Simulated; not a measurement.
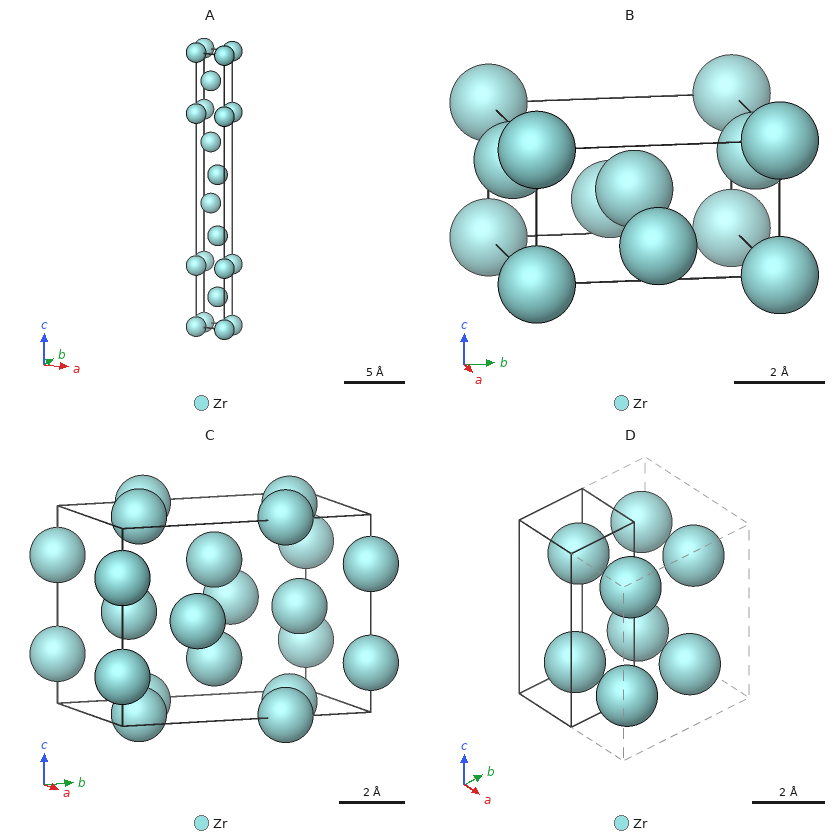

Four structures of Zr, each relaxed to rest (conventional cells in solid outline, small ones repeated, each panel with its own scale). Method: DFT PBE, scalar-relativistic, plane waves, PAW, without spin polarisation.

> Name the structure in each panel.

A: α-samarium (9R) type, R-3m; B: β-tin type, I4_1/amd; C: 12 atoms a cell on a body-centred orthorhombic lattice, Ibam; D: hexagonal close-packed (Mg type), P6_3/mmc.

> Rank them by energy, lowest first.

D, then C (+17 meV/atom), A (+26 meV/atom) and B (+488 meV/atom), energies at zero smearing.

> Collect the results in a table.

| panel | structure | E − E(lowest) (meV/atom) | volume (Å³/atom) | gap (eV) |
| --- | --- | --- | --- | --- |
| D | P6_3/mmc | 0 | 23.4 | metal |
| C | Ibam | 17 | 23.4 | metal |
| A | R-3m | 26 | 23.4 | metal |
| B | I4_1/amd | 488 | 23.6 | metal |

> The same structures were relaxed again with PBEsol. Does the order change?

No, every level gives the same order.

| panel | PBE (meV/atom) | PBEsol (meV/atom) |
| --- | --- | --- |
| D | 0 | 0 |
| C | 17 | 12 |
| A | 26 | 25 |
| B | 488 | 472 |

Some of these may be structure types tried for this composition rather than known phases, and the most stable form need not be among them. Gaps are taken on the k-mesh, the band path or extra points of each run.

Wall time of the runs with 2 to 6 atoms in the input: PBE cell relaxation (4 runs), 15 to 96 s each on 1 to 2 threads; PBEsol cell relaxation (4 runs), 9.5 s to 12 min each on 1 to 4 threads. They ran on Intel Xeon Platinum 8375C (Ice Lake), where recorded. Each time covers all that its run computed. Some hosts were shared with other jobs. The program was a development build.
